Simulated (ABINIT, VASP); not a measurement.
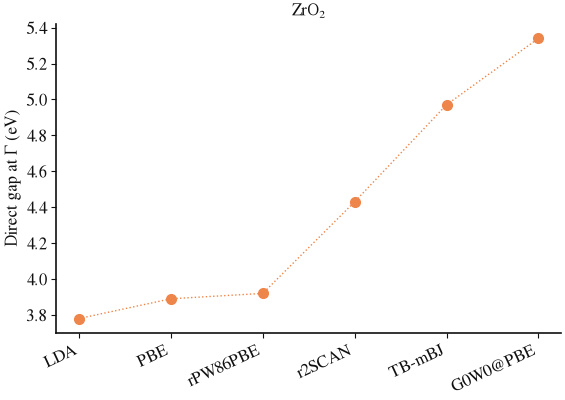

Direct gap at Γ, by several methods on one cell of fluorite-type ZrO$_{2}$, space group Fm-3m (No. 225), 3 atoms in the primitive cell; cubic a = 5.090 Å. All runs are without spin-orbit coupling and carry no moments. The smallest gap is indirect or lies off these points.

> How do the methods rank at Γ?

From low to high: LDA 3.78, PBE 3.89, rPW86PBE 3.92, r2SCAN 4.43, TB-mBJ 4.97, G0W0@PBE 5.34 eV. Too close to rank are PBE against rPW86PBE (different meshes).

```
  method  program  Γ (eV)
     LDA   ABINIT    3.78
     PBE   ABINIT    3.89
rPW86PBE   ABINIT    3.92
  r2SCAN   ABINIT    4.43
  TB-mBJ   ABINIT    4.97
G0W0@PBE     VASP    5.34
```

Settings. LDA: JTH PAW LDA v2.0, 12×12×12 k mesh, 626 eV cutoff, Fermi-Dirac smearing of 0.05 eV (ABINIT 10.8.3 (patched build)). PBE: JTH PAW PBE v2.0, 12×12×12 k mesh, 626 eV cutoff, Fermi-Dirac smearing of 0.05 eV (ABINIT 10.8.3 (patched build)). rPW86PBE: JTH PAW PBE v2.0, 9×9×9 k mesh, 626 eV cutoff, Fermi-Dirac smearing of 0.05 eV (ABINIT 10.8.3 (patched build)). r2SCAN: JTH PAW PBE v2.0, 9×9×9 k mesh, 762 eV cutoff, Fermi-Dirac smearing of 0.05 eV (ABINIT 10.8.3 (patched build)). TB-mBJ: JTH PAW LDA v2.0, 9×9×9 k mesh, 762 eV cutoff, Fermi-Dirac smearing of 0.05 eV (ABINIT 10.8.3 (patched build)). G0W0@PBE: PBE, VASP PAW PBE potentials, release 64 (Zr_sv_GW, O_GW), 5×5×5 k mesh, 500 eV cutoff, Gaussian smearing of 0.01 eV (VASP), G0W0 with cutoff of the response function 100 eV, frequency points 64, empty bands 43 and GW iterations 1.

These are six of the 23 methods that were run on this cell. The runs come from different programs and meshes, which adds differences of its own. The usual form of ZrO2 is monoclinic (baddeleyite). LDA, GGA and most meta-GGA functionals understate gaps. rPW86PBE, r2SCAN and TB-mBJ: the PAW data sets were made with another functional. TB-mBJ: the constant c of TB-mBJ comes from the pseudo density here, which moves gaps by up to 0.3 eV between sets of potentials. G0W0@PBE: the k mesh is coarse, so the values aren't converged. G0W0@PBE: bands, screening cutoff and mesh are small and nothing is extrapolated, so the quasiparticle values aren't converged. Over all k points computed the smallest gap is 3.24 eV in LDA (mesh alone), 3.35 eV in PBE (mesh alone), 3.40 eV in rPW86PBE, 3.88 eV in r2SCAN, 4.52 eV in TB-mBJ and 4.93 eV in G0W0@PBE (mesh alone), and a mesh with an odd division can miss a smaller one. The GW values are at finite bands, cutoffs and mesh, short of the basis limit.

Wall times: PBE single point in ABINIT, 36 s on one thread; LDA single point in ABINIT, 45 s on one thread; rPW86PBE band structure in ABINIT, 72 s on one thread; r2SCAN band structure in ABINIT, 4.7 min on one thread; TB-mBJ band structure in ABINIT, 15 min on one thread. They ran on various Arm Neoverse and Intel Xeon processors. Each time covers all that its run computed. The hosts were shared, so the times are rough.
